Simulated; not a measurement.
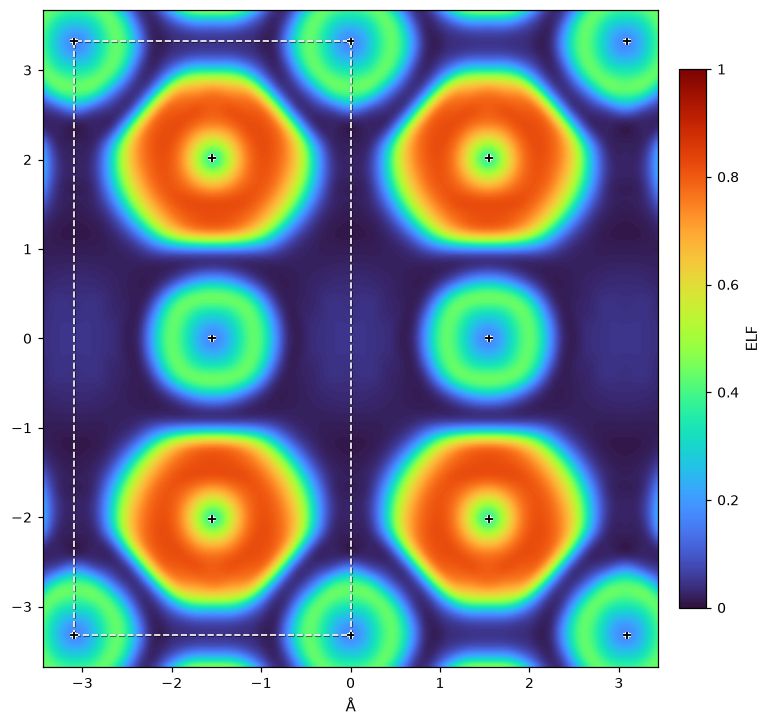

The electron localisation function on a plane through atoms (crosses mark nuclei in the plane).

Method: DFT PBE, scalar-relativistic, plane waves, PAW.

Candidates:
A. WO3, a = 3.83 Å, b = 3.83 Å, c = 3.83 Å, α = 90.00°, β = 90.00°, γ = 90.00°. Space group Pm-3m; a structure from a database of computed crystals, not necessarily the ambient phase.
B. MnSe, a = 6.13 Å, b = 6.13 Å, c = 6.13 Å, α = 90.00°, β = 90.00°, γ = 90.00°. Space group F-43m; changed on purpose from its base cell (volume × 1.10); computed pressure about −4 GPa in this cell; spin-polarised.
C. MgF2, a = 4.70 Å, b = 4.70 Å, c = 3.09 Å, α = 90.00°, β = 90.00°, γ = 90.00°. Space group P4₂/mnm; a structure from a database of computed crystals, not necessarily the ambient phase.

Q: Which system is this?

A: Candidate C: MgF2 on the (11̄0) plane of the conventional cell, which holds Mg and F. Mg–F (2.02 Å): the ELF peaks at about 0.80 in the valence shell of F, 0.6 Å from its nucleus, and is about 0.20 at the midpoint; a closed-shell, largely ionic contact.

Wall time of the runs: PBE cell relaxation (6 atoms), 31 s on 2 threads; PBE single point (2 runs, 2 to 4 atoms), 29 to 40 s each on one thread. They ran on Intel Xeon 6975P-C (Granite Rapids), where recorded. Each time covers all that its run computed. Some hosts were shared, so the times are rough. The program was a development build.
